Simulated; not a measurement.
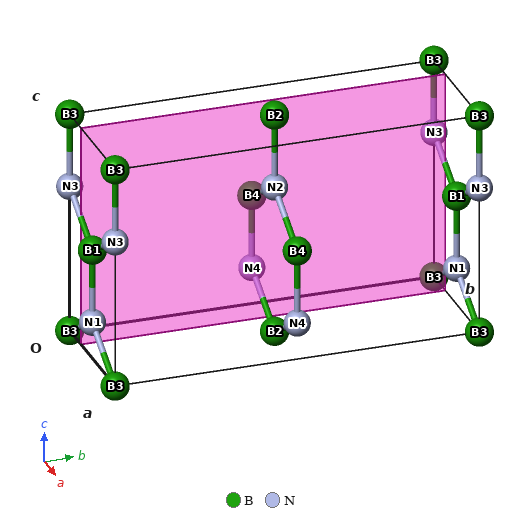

The shaded plane is a symmetry element of the crystal. Crystal: BN, the input geometry of an electronic-structure calculation (not necessarily at equilibrium). The drawing is computed from the coordinates (standard cell, symmetry found to 0.002 Å).

a = 2.503 Å, b = 6.991 Å, c = 4.332 Å, α = 90.00°, β = 90.00°, γ = 90.00°.

| atom | x | y | z |
| --- | --- | --- | --- |
| B1 | 0.5000 | 0.0000 | 0.5000 |
| N1 | 0.5000 | 0.0000 | 0.1667 |
| B2 | 0.5000 | 0.5000 | 0.0000 |
| N2 | 0.5000 | 0.5000 | 0.6667 |
| B3 | 0.0000 | 0.0000 | 0.0000 |
| N3 | 0.0000 | 0.0000 | 0.6667 |
| B4 | 0.0000 | 0.5000 | 0.5000 |
| N4 | 0.0000 | 0.5000 | 0.1667 |

Is it a mirror or a glide plane, and what is the operation?

It is a glide plane with glide vector (0, 0, 1/2) (a double, e, glide plane: the centring adds the glide (0, −1/2, 0)), parallel to (1 0 0), through (1/4, 1/2, 1/2): x, y, z → −x+1/2, y, z+1/2.

Onto which atom does it carry each atom (up to whole multiples of a, b and c)?

B1 → B3, N1 → N3, B2 → B4, N2 → N4, B3 → B1, N3 → N1, B4 → B2, N4 → N2.

The LDA single point behind this (2 atoms in its input) took 4.5 s on one thread (processor not recorded). The program was a development build.
